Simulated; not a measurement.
System: SnO₂, space group I4_1/amd (No. 141).

The given structure:
```cif
data_structure
_symmetry_space_group_name_H-M 'P 1'
_symmetry_Int_Tables_number 1
_cell_length_a 5.8572
_cell_length_b 5.8572
_cell_length_c 5.8572
_cell_angle_alpha 139.947
_cell_angle_beta 139.947
_cell_angle_gamma 57.934
_cell_volume 82.47
loop_
_atom_site_label
_atom_site_type_symbol
_atom_site_fract_x
_atom_site_fract_y
_atom_site_fract_z
_atom_site_occupancy
Sn1 Sn 0.75000 0.25000 0.50000 1
Sn2 Sn 0.00000 0.00000 0.00000 1
O1 O 0.79709 0.79709 0.00000 1
O2 O 0.95291 0.45291 0.50000 1
O3 O 0.20291 0.20291 0.00000 1
O4 O 0.54709 0.04709 0.50000 1
```

Computed with an electronic-structure code: perturbation theory at the zone centre of a relaxed insulator, optical modes (intensities summed over a level), dielectric tensors and Born charges, a negative frequency is imaginary, spin-unpolarised plane waves. Level: PBEsol.

```tsv
setting	value
periodic directions	3
potentials	PAW
wave cutoff	420 eV
k mesh	8×8×8
```

Describe the result: the infrared spectrum of the zone-centre phonons.

The strongest infrared line is at 556.4 cm⁻¹, followed by 435.0 (55 % of it) and 241.6 (29 % of it).

```tsv
frequency (cm⁻¹)	degeneracy	infrared ((debye/Å)²/amu)
144.5	2	0
174.4	2	0
241.6	2	16.6
277.9	1	0
435.0	1	31.6
503.7	1	0
514.6	1	0
556.4	2	57.9
563.5	1	0
720.3	2	0
```

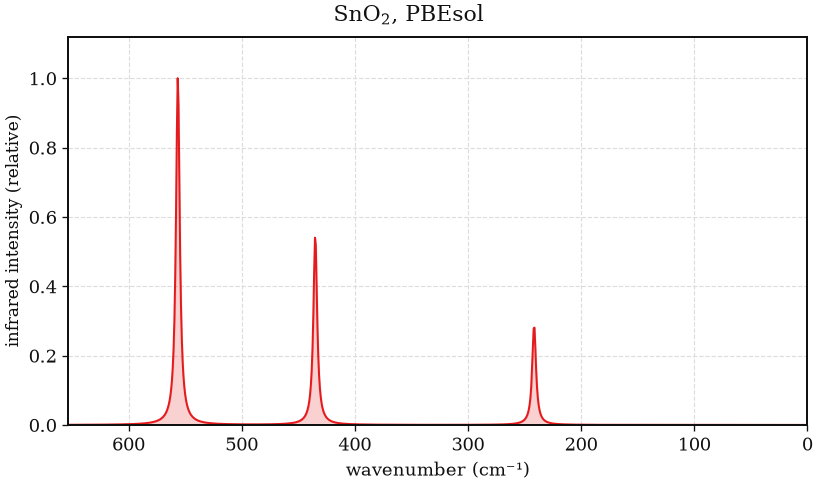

Lines are broadened by Lorentzians of 4 cm⁻¹ full width; the spectrum is scaled to its strongest line. These are zero-field (TO) frequencies; inactive modes don't show.

Timing: the PBEsol phonon run behind this took 4.8 min (wall time) on 4 threads of Arm Neoverse V1, with a peak memory of 2.9 GiB. Launch command: `dft run input.yaml --threads 4 --pin off --max-ram 5529MiB --backend cpu --events-out ev --progress --plain --runs-dir out`. The host was shared with other jobs. The program was a development build.
